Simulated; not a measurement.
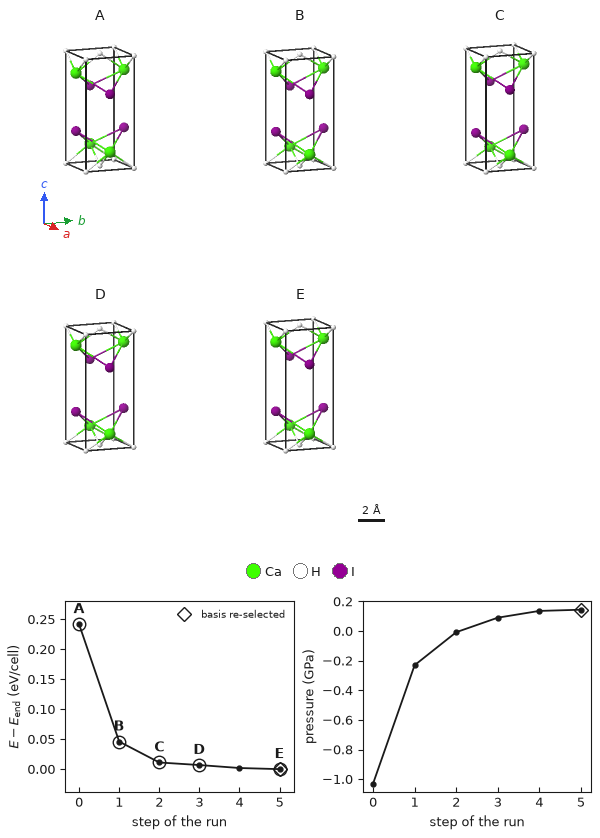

Frames of a relaxation of solid CaHI (built on the database type) (coarse preliminary run), marked on the history of the run. Style: ball-and-stick. Shown: the cell of the calculation, slightly off an axis.

Case: structure reported for this formula (P4/nmm, No. 129).

Level of theory: DFT PBE, scalar-relativistic, plane waves, PAW. Settings: plane-wave cutoff 420 eV; k-point mesh 4 × 4 × 2; occupations gaussian; smearing width 0.1 eV; no spin polarisation; cell and atoms relaxed; force threshold 0.04 eV/Å; at most 70 steps.

> What happens along the run?

The largest moves relative to the cell, 0.31 Å, are those of Ca atoms. Largest moves by element: Ca 0.31 Å, I 0.29 Å. H stays in place. The volume changes by +4.2 %, with a = b 4.071 → 4.026 Å (−1.1 %), c 8.941 → 9.523 Å (+6.5 %). Near-neighbour distances that change, for instance: Ca–I 4.336 → 4.017 Å, Ca–H 2.488 → 2.350 Å, Ca–I 3.235 → 3.261 Å. Among the angles between lasting bonds that change: Ca–H–Ca 109.8° → 117.8°, Ca–I–Ca 125.7° → 121.6°, Ca–H–Ca 109.3° → 105.5°. The space group stays P4/nmm (No. 129). After 4 accepted moves (5 points after the start) the energy has fallen by 0.242 eV per cell of the calculation. The largest force component goes from 0.91 to 0.019 eV/Å. The pressure goes from −1.03 to 0.14 GPa. The SCF was repeated once at an unchanged geometry on a basis and grid sized afresh for the cell, which shifted the energy by 1.9 meV per cell of the calculation at most. Cost: 31 s on 1 thread of Arm Neoverse V1, on a shared host, peak memory 0.39 GiB. From step 0 to 1: Ca atoms move most (0.19 Å), volume −2.2 %, energy −0.196 eV per cell of the calculation. From step 1 to 2: I atoms move most (0.18 Å), volume +3.9 %, energy −34.9 meV per cell of the calculation. From step 2 to 3: I atoms move most (0.02 Å), volume +0.5 %, energy −4.3 meV per cell of the calculation. From step 3 to 5: I atoms move most (0.05 Å), volume +2.0 %, energy −6.9 meV per cell of the calculation.

| step | E − E(0), meV/atom | largest force component, eV/Å | pressure, GPa | volume, Å³/atom | note |
| --- | --- | --- | --- | --- | --- |
| 0 | 0.00 | 0.9101 | -1.03 | 24.697 |  |
| 1 | -32.64 | 0.2368 | -0.23 | 24.157 |  |
| 2 | -38.46 | 0.0169 | -0.01 | 25.088 |  |
| 3 | -39.17 | 0.0158 | 0.09 | 25.213 |  |
| 4 | -40.00 | 0.0186 | 0.14 | 25.727 |  |
| 5 | -40.31 | 0.0187 | 0.14 | 25.727 | same geometry, new basis |

Limits of the set-up: layers or molecules are held without a dispersion correction, so any spacing between them is unreliable.
